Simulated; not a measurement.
# Energy of NiSi2 along a shift of atoms along one path

System: NiSi2 (C2/m, 6 atoms in the cell).
Method: DFT PBE, scalar-relativistic, plane waves, PAW, no spin polarisation.

The 6 runs differ only in the geometry, by a shift of atoms along one path in a fixed cell. The shift s is measured from run 4: Ni5 moves along the Cartesian direction (0.82, −0.41, 0.41), and Si1, Si2, Si3, Si4 and Ni6 with it in fixed proportion. The structure derives from an entry of the Crystallography Open Database.

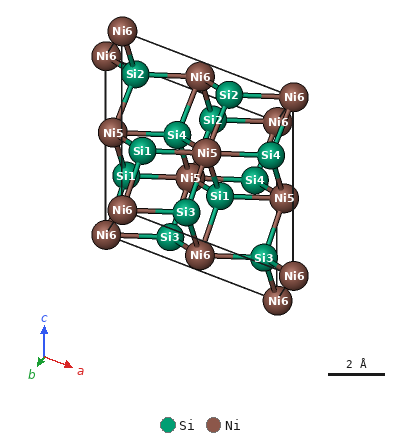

Figure 1. The structure of run 4 (ball-and-stick view of the cell 2 times as large as that of the calculation, set on its symmetry axes, seen at an oblique angle; atoms are numbered from 1 in the order of the input). An atom can appear more than once, as a periodic image.

**Input of run 4**
```yaml
crystal:
  lattice:
    - [0.0, -2.7234129054, -2.7234129054]
    - [-2.7234129054, 0.0, -2.7234129054]
    - [2.7234129054, 2.7234129054, -5.4468258107]
  atoms:
    - { symbol: Si, position: [0.1218058268, 0.131387862, 0.6250004843] }
    - { symbol: Si, position: [0.6281941732, 0.618612138, 0.1249995157] }
    - { symbol: Si, position: [0.3781941732, 0.368612138, 0.8749995157] }
    - { symbol: Si, position: [0.8718058268, 0.881387862, 0.3750004843] }
    - { symbol: Ni, position: [0.4955029109, 0.5089941982, 0.49999998] }
    - { symbol: Ni, position: [1.0044970891, -0.0089941982, 2.0e-08] }
basis:
  ecutwfc: 420
kpoints:
  mp_grid: { grid: [12, 12, 14] }
hamiltonian:
  xc: pbe
scf:
  occupations: { method: gaussian, width: 0.15 }
output:
  forces: true
  stress: true
  eigenvalues: true
```

Command:
```bash
dft run input.yaml --threads 2 --pin off --max-ram 5120MiB --backend cpu --events-out ev --progress --plain --runs-dir out
```

Lattice vectors (Å) and fractional positions of run 4:
```
   0.000000   -2.723413   -2.723413
  -2.723413    0.000000   -2.723413
   2.723413    2.723413   -5.446826
Si  0.121806  0.131388  0.625000
Si  0.628194  0.618612  0.125000
Si  0.378194  0.368612  0.875000
Si  0.871806  0.881388  0.375000
Ni  0.495503  0.508994  0.500000
Ni  1.004497 -0.008994  0.000000
```

Run 3 differs from it as follows:
```diff
-    - { symbol: Si, position: [0.1218058268, 0.131387862, 0.6250004843] }
-    - { symbol: Si, position: [0.6281941732, 0.618612138, 0.1249995157] }
-    - { symbol: Si, position: [0.3781941732, 0.368612138, 0.8749995157] }
-    - { symbol: Si, position: [0.8718058268, 0.881387862, 0.3750004843] }
-    - { symbol: Ni, position: [0.4955029109, 0.5089941982, 0.49999998] }
-    - { symbol: Ni, position: [1.0044970891, -0.0089941982, 2.0e-08] }
+    - { symbol: Si, position: [0.1202087402, 0.134581793, 0.6250007265] }
+    - { symbol: Si, position: [0.6297912598, 0.615418207, 0.1249992735] }
+    - { symbol: Si, position: [0.3797912598, 0.365418207, 0.8749992735] }
+    - { symbol: Si, position: [0.8702087402, 0.884581793, 0.3750007265] }
+    - { symbol: Ni, position: [0.4932543663, 0.5134912973, 0.4999999701] }
+    - { symbol: Ni, position: [1.0067456337, -0.0134912973, 2.99e-08] }
```

**Results, with one run withheld**

| run | shift s of Ni5 (Å) | free energy per atom, from the lowest run given (meV) | pressure (GPa) | force along the path (eV/Å) |
| --- | --- | --- | --- | --- |
| 1 | −0.0750 | 5.41 | −0.04 | 0.641 |
| 2 | −0.0600 | 3.93 | −0.06 | 0.545 |
| 3 | −0.0150 | ? | ? | ? |
| 4 | 0.0000 | 0.33 | −0.11 | 0.178 |
| 5 | 0.0150 | 0.00 | −0.12 | 0.089 |
| 6 | 0.0900 | 1.67 | −0.10 | −0.359 |

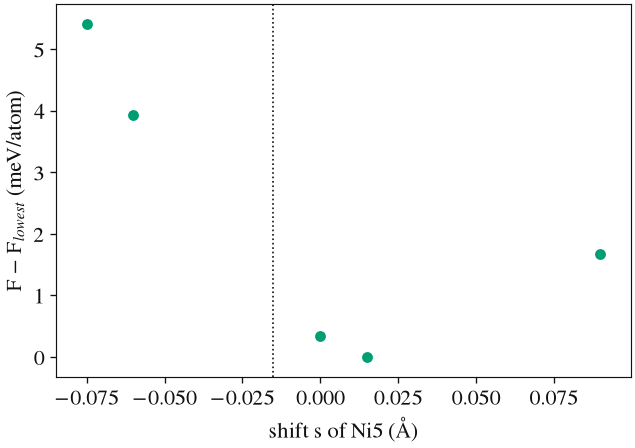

Figure 2. Free energy per atom of the runs given; the dotted line marks run 3.

What should run 3 give?

A cubic polynomial in the coordinate, fitted to the 5 runs given, misses them by under 0.01 meV per atom. With x = s + 0.0060, it reads F = 0.52517 − 35.548 x + 504 x² − 98.765 x³ (meV per atom). At run 3 it gives 0.89 meV per atom, and the run itself gives 0.89. The slope of the fit gives a force −dF/ds of 0.268 eV/Å along the path (summed over the atoms that move), and the printed forces give 0.268 eV/Å. The fit has its minimum at s = 0.0296 Å.

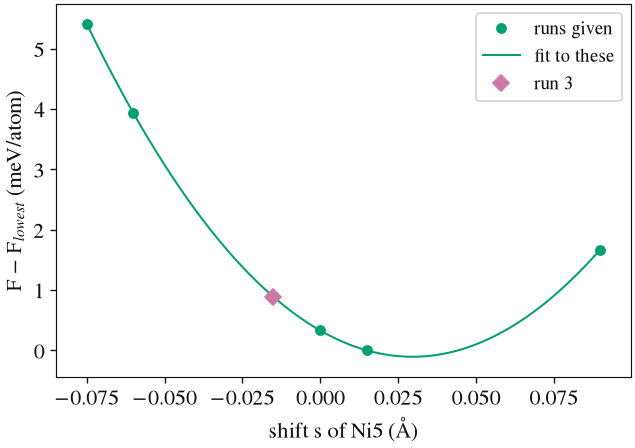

Figure 3. The fit and the withheld run.

**Output, shortened to warnings, some set-up lines, iterations and results (run 3)**
```
Warning: crystal.symmetry: narrowed to the stabiliser of the k-point mesh — unitary ops 4 → 2; excluded 2 operations that carry a point of the 12×12×14 mesh (shift [0, 0, 0]) off the mesh (the run samples exactly the mesh kpoints.mp_grid names, as under crystal.symmetry.detect: false, and its converged state has the mesh's symmetry, not the crystal's; ε∞, the Born charges and the force constants …
Basis set: ecut = 420 eV, 1545 PW (Γ), exchange–correlation on 54×54×90 points (8 copies of the dense FFT grid, shifted against one another)
Symmetry: 2 space group operations
k-points: 1012 of 2016
Initial density: superposition of atomic densities (neutral atoms: chi_scale 0, normalization atom), corrected by the library's trained network
[...]
SCF iter   1: F=—  HF=-14224.813973 eV  |F-HF|=—  |Δ(HF+E_count)|=         —  Δρ=9.99e-3  dr2=5.78e-2  ethr=1.77e-3  ⟨swp⟩=5.8  Hψ=140797  notcnv=0
SCF iter   2: F=—  HF=-14224.808694 eV  |F-HF|=—  |Δ(HF+E_count)|=   5.28e-3  Δρ=3.44e-3  dr2=8.56e-3  ethr=1.11e-4  ⟨swp⟩=1.0  Hψ=40503  notcnv=0  defer=1
SCF iter   3: F=—  HF=-14224.807812 eV  |F-HF|=—  |Δ(HF+E_count)|=   8.82e-4  Δρ=6.01e-4  dr2=3.74e-4  ethr=1.65e-5  ⟨swp⟩=1.1  Hψ=32257  notcnv=0  defer=1
SCF iter   4: F=—  HF=-14224.807868 eV  |F-HF|=—  |Δ(HF+E_count)|=   5.54e-5  Δρ=2.45e-4  dr2=4.60e-5  ethr=7.20e-7  ⟨swp⟩=2.1  Hψ=49954  notcnv=0  defer=3
SCF iter   5: F=—  HF=-14224.807890 eV  |F-HF|=—  |Δ(HF+E_count)|=   2.23e-5  Δρ=7.13e-5  dr2=7.00e-6  ethr=8.85e-8  ⟨swp⟩=2.1  Hψ=42065  notcnv=0  defer=3
SCF iter   6: F=—  HF=-14224.807894 eV  |F-HF|=—  |Δ(HF+E_count)|=   4.31e-6  Δρ=3.86e-5  dr2=8.58e-7  ethr=1.35e-8  ⟨swp⟩=2.1  Hψ=50640  notcnv=0  defer=3
SCF iter   7: F=—  HF=-14224.807894 eV  |F-HF|=—  |Δ(HF+E_count)|=   2.87e-7  Δρ=1.55e-5  dr2=1.96e-7  ethr=1.65e-9  ⟨swp⟩=2.0  Hψ=49713  notcnv=0  defer=3
SCF iter   8: F=-14224.807894 eV  HF=-14224.807894 eV  |F-HF|=1.70e-9  |Δ(HF+E_count)|=   1.48e-8  Δρ=1.69e-6  dr2=2.77e-9  ethr=1.92e-10  ⟨swp⟩=7.9  Hψ=133910  notcnv=0
SCF 1 converged in 8 iterations: F = -14224.807894 eV  dr2 = 2.77e-9
SCF converged after 8 iterations
Free energy (F): -14224.807894 eV
Harris-Foulkes:  -14224.807894 eV  (|F-HF|=1.70e-9)
Internal energy: -14224.786187 eV  (E = F + TS)
E sigma→0 (E₀):  -14224.797041 eV
Entropy (-TS):   -0.021707 eV (-3.618 meV/atom)
Fermi energy:    12.872027 eV
--- Per-component energies (eV) ---
  E_band       = -703.061271
  E_kinetic    = 738.343415
  E_local      = -9870.720773  (includes V_loc(G=0)·N_el)
  E_nonlocal   = 1359.360816
  E_hartree    = 4266.757310
  E_xc         = -397.552564
  E_vxc        = -415.643135  (∫ρ·V_xc dr)
  E_paw        = -5302.983999  (= ΣΔE_a)
  E_vpaw       = -1047.911203  (= ΣTr[D̂ρ^β])
  E_aug_tail   = 0.001129  (compensation charges beyond the density's cutoff)
  E_ewald      = -5017.991521
  E_smearing   = -0.021707  (= −TS)
  E_closure    = -0.000000  (closes the sum)
  Σ components = -14224.807894   (vs F -14224.807894, Δ=0.00e0)
--- Forces (eV/Å), atoms counted from 1 ---
  atom   1  Si     0.01508200    -0.01712427     0.01596279
  atom   2  Si    -0.03557690     0.00780782    -0.00890747
  atom   3  Si    -0.01508200     0.01712427    -0.01596279
  atom   4  Si     0.03557690    -0.00780782     0.00890747
  atom   5  Ni     0.07366999    -0.03677908     0.03662081
  atom   6  Ni    -0.07366999     0.03677908    -0.03662081
  max |Σ_I F_I| component: 0.00e0 eV/Å
--- Stress (GPa, compression-positive) ---
       -0.104217      -0.047307       0.042614
       -0.047307      -0.100748       0.003908
        0.042614       0.003908      -0.115745
  P = ⅓ Tr σ = -0.1069 GPa (-1.069 kbar)
```

The program warns: the k-point mesh lowers the symmetry that the run can use. The run has no spin polarisation, so a magnetic state may lie lower.

Time and hardware: 6 timed runs behind this (PBE single point; inputs of 6 atoms) took 64 to 82 s of wall time each (median 71 s), on 2 threads of Intel Xeon at 2.7 GHz. The hosts were shared with other jobs. The program was a development build.
